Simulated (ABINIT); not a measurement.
Geometry relaxation of Sb (part 1 of 2)

Sb (1 atom in the cell), computed with Kohn-Sham DFT of a periodic cell, LDA, PseudoDojo NC SR LDA v0.4.1 standard, no spin polarisation (ABINIT 10.8.3).

The structure derives from a Materials Project entry.

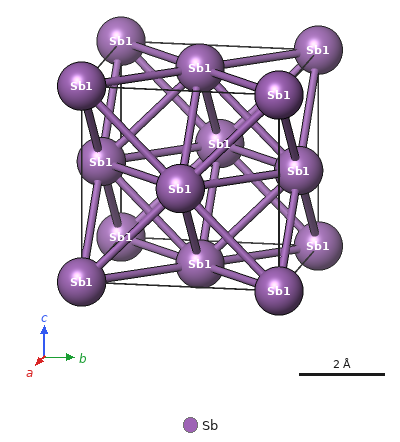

Figure 1. The structure as given in the input (ball-and-stick view of the cell 4 times as large as that of the calculation, set on its symmetry axes, seen slightly off an axis; atoms are numbered from 1 in the order of the input). An atom can appear more than once, as a periodic image.

**The input**
```
pp_dirpath "./"
pseudos "Sb.upf"

acell 3.3534433337 3.3534433337 3.3534433337 Angstrom
rprim
     0.0000000000     0.7071067812     0.7071067812
     0.7071067812     0.0000000000     0.7071067812
     0.7071067812     0.7071067812     0.0000000000
ntypat 1
znucl 51
natom 1
typat 1
chkprim 0
chksymtnons 0
tolsym 1.0e-6
xred
            0.0            0.0            0.0

ecut 42.0
ecutsm 0.5

kptopt 1
ngkpt 8 8 8
nshiftk 1
shiftk 0.0 0.0 0.0

ixc 7

nband 12
occopt 3
tsmear 0.00183747

nstep 80
tolvrs 1.0e-12

iomode 3
prteig 0
prtebands 0
prtwf 0
prtden 0

ionmov 2
optcell 2
ntime 50
tolmxf 2.0e-5
dilatmx 1.08
```

Run on 4 threads of AMD EPYC (Zen 5), 32 GiB of memory available, shared host.

Command:
```bash
mpirun --bind-to none -np 4 abinit run.abi > log 2>&1
```

**Output**
```
.Version 10.8.3 of ABINIT
 Symmetries : space group Fm -3 m (#225); Bravais cF (face-center cubic)
================================================================================
 Values of the parameters that define the memory need of the present run
     intxc =       0    ionmov =       2      iscf =       7    lmnmax =       6
     lnmax =       6     mgfft =      40  mpssoang =       3    mqgrid =    3001
     natom =       1  nloc_mem =       1    nspden =       1   nspinor =       1
    nsppol =       1      nsym =      48    n1xccc =    2501    ntypat =       1
    occopt =       3   xclevel =       1
       mpw =        2996          nfft =       64000          nkpt =          29
================================================================================
================================================================================

--------------------------------------------------------------------------------
------------- Echo of variables that govern the present computation ------------
--------------------------------------------------------------------------------
 -outvars: echo values of preprocessed input variables --------
            acell      6.3370894794E+00  6.3370894794E+00  6.3370894794E+00 Bohr
              amu      1.21753000E+02
          chkprim           0
      chksymtnons           0
          dilatmx      1.08000000E+00
             ecut      4.20000000E+01 Hartree
           ecutsm      5.00000000E-01 Hartree
           ionmov           2
              ixc           7
         kptrlatt        8    0    0      0    8    0      0    0    8
          kptrlen      5.06967158E+01
            natom           1
            nband          12
            ngfft          40      40      40
             nkpt          29
            nstep          80
             nsym          48
            ntime          50
           ntypat           1
           occopt           3
          optcell           2
           prtden           0
        prtebands           0
           prteig           0
            prtwf           0
            rprim      0.0000000000E+00  7.0710678120E-01  7.0710678120E-01
                       7.0710678120E-01  0.0000000000E+00  7.0710678120E-01
                       7.0710678120E-01  7.0710678120E-01  0.0000000000E+00
          spgroup         225
           tolmxf      2.00000000E-05
           tolsym      1.00000000E-06
           tolvrs      1.00000000E-12
           tsmear      1.83747000E-03 Hartree
            typat      1
            znucl       51.00000

================================================================================

 chkinp: Checking input parameters for consistency.

================================================================================
== DATASET  1 ==================================================================

--- !DatasetInfo
iteration_state: {dtset: 1, }
dimensions: {natom: 1, nkpt: 29, mband: 12, nsppol: 1, nspinor: 1, nspden: 1, mpw: 2996, }
cutoff_energies: {ecut:  42.0, pawecutdg:  -1.0, }
electrons: {nelect:   1.50000000E+01, charge:   0.00000000E+00, occopt:   3.00000000E+00, tsmear:   1.83747000E-03, }
meta: {optdriver: 0, ionmov: 2, optcell: 2, iscf: 7, paral_kgb: 0, }
...

 Exchange-correlation functional for the present dataset will be:
  LDA: Perdew-Wang 92 LSD fit to Ceperley-Alder data - ixc=7
  J.P.Perdew and Y.Wang, PRB 45, 13244 (1992)

 Real(R)+Recip(G) space primitive vectors, cartesian coordinates (Bohr,Bohr^-1):
 R(1)=  0.0000000  4.4809989  4.4809989  G(1)= -0.1115823  0.1115823  0.1115823
 R(2)=  4.4809989  0.0000000  4.4809989  G(2)=  0.1115823 -0.1115823  0.1115823
 R(3)=  4.4809989  4.4809989  0.0000000  G(3)=  0.1115823  0.1115823 -0.1115823
 Unit cell volume ucvol=  1.7995111E+02 bohr^3
 Angles (23,13,12)=  6.00000000E+01  6.00000000E+01  6.00000000E+01 degrees

 getcut: wavevector=  0.0000  0.0000  0.0000  ngfft=  40  40  40
         ecut(hartree)=     48.989   => boxcut(ratio)=   2.00335

--- Pseudopotential description ------------------------------------------------
- pspini: atom type   1  psp file is ./Sb.upf
  51.00000  15.00000  180309                  znucl, zion, pspdat
12 -1012 2 -1 1416                            pspcod,pspxc,lmax,lloc,mmax
     nproj     2     2     2

   3.98406316E+02                                ecore*ucvol(ha*bohr**3)
--------------------------------------------------------------------------------

================================================================================

=== [ionmov= 2] Broyden-Fletcher-Goldfarb-Shanno method (forces)
================================================================================

--- Iteration: ( 1/50) Internal Cycle: (1/1)
--------------------------------------------------------------------------------

---SELF-CONSISTENT-FIELD CONVERGENCE--------------------------------------------

--- !BeginCycle
iteration_state: {dtset: 1, itime: 1, icycle: 1, }
solver: {iscf: 7, nstep: 80, nline: 4, wfoptalg: 0, }
tolerances: {tolvrs: 1.00E-12, }
...

     iter   Etot(hartree)      deltaE(h)  residm     vres2
 ETOT  1  -90.698538466765    -9.070E+01 3.747E-01 1.056E+00
 ETOT  2  -90.727881031284    -2.934E-02 5.649E-03 9.912E-01
 ETOT  3  -90.728016268437    -1.352E-04 1.739E-03 1.269E-01
 ETOT  4  -90.728034373380    -1.810E-05 1.353E-03 4.109E-04
 ETOT  5  -90.728034464276    -9.090E-08 5.174E-04 4.550E-06
 ETOT  6  -90.728034465020    -7.442E-10 8.188E-04 2.518E-07
 ETOT  7  -90.728034465072    -5.164E-11 1.748E-04 1.159E-09
 ETOT  8  -90.728034465073    -9.379E-13 1.958E-04 1.619E-10
 ETOT  9  -90.728034465072     8.527E-13 2.310E-04 2.664E-12
 ETOT 10  -90.728034465067     4.476E-12 2.336E-04 1.922E-15

 At SCF step   10       vres2   =  1.92E-15 < tolvrs=  1.00E-12 =>converged.

 Cartesian components of stress tensor (hartree/bohr^3)
  sigma(1 1)=  5.80082750E-05  sigma(3 2)=  0.00000000E+00
  sigma(2 2)=  5.80082750E-05  sigma(3 1)=  0.00000000E+00
  sigma(3 3)=  5.80082750E-05  sigma(2 1)=  0.00000000E+00

--- !ResultsGS
iteration_state: {dtset: 1, itime: 1, icycle: 1, }
comment   : Summary of ground state results
lattice_vectors:
- [  0.0000000,   4.4809989,   4.4809989, ]
- [  4.4809989,   0.0000000,   4.4809989, ]
- [  4.4809989,   4.4809989,   0.0000000, ]
lattice_lengths: [   6.33709,    6.33709,    6.33709, ]
lattice_angles: [ 60.000,  60.000,  60.000, ] # degrees, (23, 13, 12)
lattice_volume:   1.7995111E+02
convergence: {deltae:  4.476E-12, res2:  1.922E-15, residm:  2.336E-04, diffor: null, }
etotal    :  -9.07280345E+01
entropy   :   0.00000000E+00
fermie    :   2.89407840E-01
cartesian_stress_tensor: # hartree/bohr^3
- [  5.80082750E-05,   0.00000000E+00,   0.00000000E+00, ]
- [  0.00000000E+00,   5.80082750E-05,   0.00000000E+00, ]
- [  0.00000000E+00,   0.00000000E+00,   5.80082750E-05, ]
pressure_GPa:  -1.7067E+00
xred      :
- [  0.0000E+00,   0.0000E+00,   0.0000E+00, Sb]
cartesian_forces: # hartree/bohr
- [ -0.00000000E+00,  -0.00000000E+00,  -0.00000000E+00, ]
force_length_stats: {min:   0.00000000E+00, max:   0.00000000E+00, mean:   0.00000000E+00, }
...

 Integrated electronic density in atomic spheres:
 ------------------------------------------------
 Atom  Sphere_radius  Integrated_density
    1        2.00000         11.21565907

---OUTPUT-----------------------------------------------------------------------

 Cartesian coordinates (xcart) [bohr]
  0.00000000000000E+00  0.00000000000000E+00  0.00000000000000E+00
 Reduced coordinates (xred)
  0.00000000000000E+00  0.00000000000000E+00  0.00000000000000E+00
 Cartesian forces (fcart) [Ha/bohr]; max,rms= 0.00000E+00 0.00000E+00 (free atoms)
 -0.00000000000000E+00 -0.00000000000000E+00 -0.00000000000000E+00
 Gradient of E wrt nuclear positions in reduced coordinates (gred)
  0.00000000000000E+00  0.00000000000000E+00  0.00000000000000E+00
 Scale of Primitive Cell (acell) [bohr]
  6.33708947944418E+00  6.33708947944418E+00  6.33708947944418E+00
 Real space primitive translations (rprimd) [bohr]
  0.00000000000000E+00  4.48099894398616E+00  4.48099894398616E+00
  4.48099894398616E+00  0.00000000000000E+00  4.48099894398616E+00
  4.48099894398616E+00  4.48099894398616E+00  0.00000000000000E+00
 Unitary Cell Volume (ucvol) [Bohr^3]=  1.79951106057531E+02
 Angles (23,13,12)= [degrees]
  6.00000000000000E+01  6.00000000000000E+01  6.00000000000000E+01
 Lengths [Bohr]
  6.33708947956474E+00  6.33708947956474E+00  6.33708947956474E+00
 Stress tensor in cartesian coordinates (strten) [Ha/bohr^3]
  5.80082749688203E-05  0.00000000000000E+00  0.00000000000000E+00
  0.00000000000000E+00  5.80082749688220E-05  0.00000000000000E+00
  0.00000000000000E+00  0.00000000000000E+00  5.80082749688255E-05
 Total energy (etotal) [Ha]= -9.07280344650674E+01

--- Iteration: ( 2/50) Internal Cycle: (1/1)
--------------------------------------------------------------------------------

---SELF-CONSISTENT-FIELD CONVERGENCE--------------------------------------------

--- !BeginCycle
iteration_state: {dtset: 1, itime: 2, icycle: 1, }
solver: {iscf: 7, nstep: 80, nline: 4, wfoptalg: 0, }
tolerances: {tolvrs: 1.00E-12, }
...

     iter   Etot(hartree)      deltaE(h)  residm     vres2
 ETOT  1  -90.727913711575    -9.073E+01 3.080E-03 2.301E+00
 ETOT  2  -90.728077828436    -1.641E-04 3.435E-04 3.039E-02
 ETOT  3  -90.728082914761    -5.086E-06 4.286E-04 4.971E-03
 ETOT  4  -90.728083431191    -5.164E-07 2.308E-04 5.198E-05
 ETOT  5  -90.728083435994    -4.802E-09 2.606E-04 5.637E-07
 ETOT  6  -90.728083436024    -3.031E-11 3.724E-05 2.585E-09
 ETOT  7  -90.728083436026    -2.146E-12 1.196E-04 8.082E-12
 ETOT  8  -90.728083436020     5.699E-12 1.148E-05 7.344E-14

 At SCF step    8       vres2   =  7.34E-14 < tolvrs=  1.00E-12 =>converged.

 Cartesian components of stress tensor (hartree/bohr^3)
  sigma(1 1)=  4.63941727E-05  sigma(3 2)=  0.00000000E+00
  sigma(2 2)=  4.63941727E-05  sigma(3 1)=  0.00000000E+00
  sigma(3 3)=  4.63941727E-05  sigma(2 1)=  0.00000000E+00

--- !ResultsGS
iteration_state: {dtset: 1, itime: 2, icycle: 1, }
comment   : Summary of ground state results
lattice_vectors:
- [  0.0000000,   4.4732009,   4.4732009, ]
- [  4.4732009,   0.0000000,   4.4732009, ]
- [  4.4732009,   4.4732009,   0.0000000, ]
lattice_lengths: [   6.32606,    6.32606,    6.32606, ]
lattice_angles: [ 60.000,  60.000,  60.000, ] # degrees, (23, 13, 12)
lattice_volume:   1.7901326E+02
convergence: {deltae:  5.699E-12, res2:  7.344E-14, residm:  1.148E-05, diffor: null, }
etotal    :  -9.07280834E+01
entropy   :   0.00000000E+00
fermie    :   2.91734401E-01
cartesian_stress_tensor: # hartree/bohr^3
- [  4.63941727E-05,   0.00000000E+00,   0.00000000E+00, ]
- [  0.00000000E+00,   4.63941727E-05,   0.00000000E+00, ]
- [  0.00000000E+00,   0.00000000E+00,   4.63941727E-05, ]
pressure_GPa:  -1.3650E+00
xred      :
- [  0.0000E+00,   0.0000E+00,   0.0000E+00, Sb]
cartesian_forces: # hartree/bohr
- [ -0.00000000E+00,  -0.00000000E+00,  -0.00000000E+00, ]
force_length_stats: {min:   0.00000000E+00, max:   0.00000000E+00, mean:   0.00000000E+00, }
...

 Integrated electronic density in atomic spheres:
 ------------------------------------------------
 Atom  Sphere_radius  Integrated_density
    1        2.00000         11.20538350

---OUTPUT-----------------------------------------------------------------------
```

The LDA cell relaxation behind this took 16 s of wall time on 4 MPI ranks of AMD EPYC 9R45 (Zen 5). The machine was shared with other jobs, which can slow a run.
